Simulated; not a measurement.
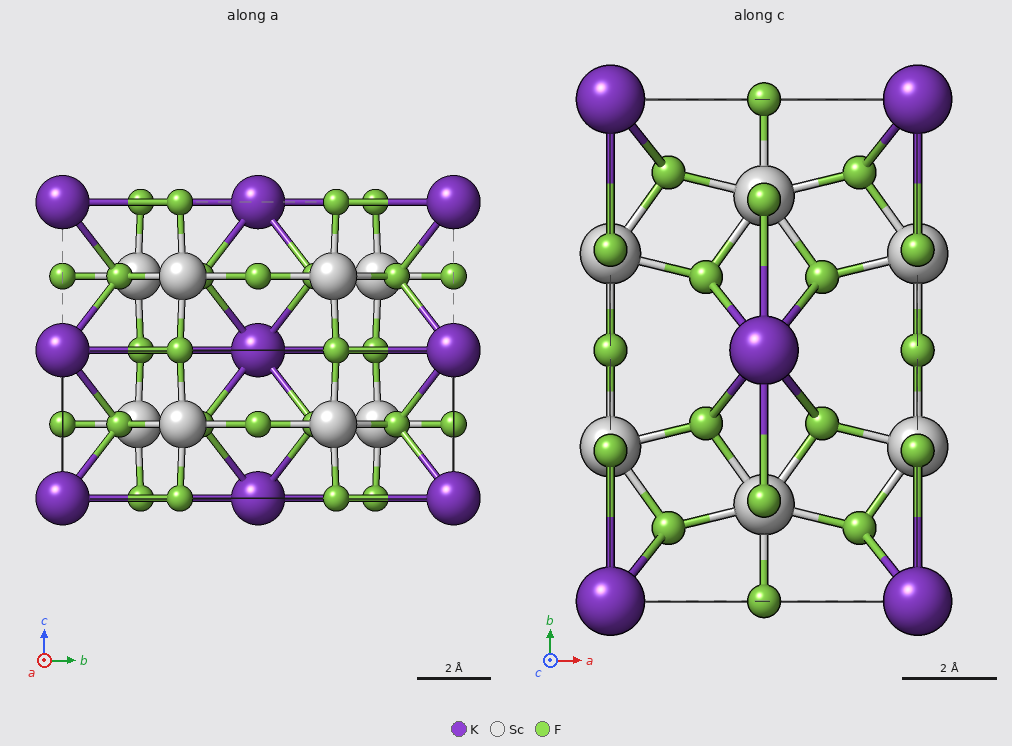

This ball-and-stick model is shown along the a axis and along the c axis. The drawing covers 1×1×2 cells, and the solid lines enclose one conventional unit cell.

KSc$_{2}$F$_{7}$, space group Cmmm (No. 65), a = 6.59 Å, b = 10.78 Å, c = 4.08 Å, α = 90.00°, β = 90.00°, γ = 90.00°.

The calculation: unnamed code, DFT PBE, scalar-relativistic, plane waves, PAW, with a kinetic-energy cutoff of 420 eV, k-points about 0.28 Å⁻¹ apart, Gaussian smearing of 0.05 eV, no spin polarisation.

**Predict the gap.**

An insulator at this level, with a gap of 5.76 eV on the k-mesh (the true edges may lie between mesh points, so the gap can be somewhat smaller).

**How far is the cell from zero pressure?**

The computed pressure is 0.0 GPa, close to zero.

The structure comes from a structure listed in the Materials Project. Earlier steps of the study may have refined or changed the cell and positions. A calculation with the program used it as input.

Time and hardware: the PBE single point behind this (10 atoms in its input) took 4.1 s of wall time on 2 threads of Intel Xeon 6975P-C (Granite Rapids), with a peak memory of 0.54 GiB. The host was shared, so the time is rough. The program was a development build.
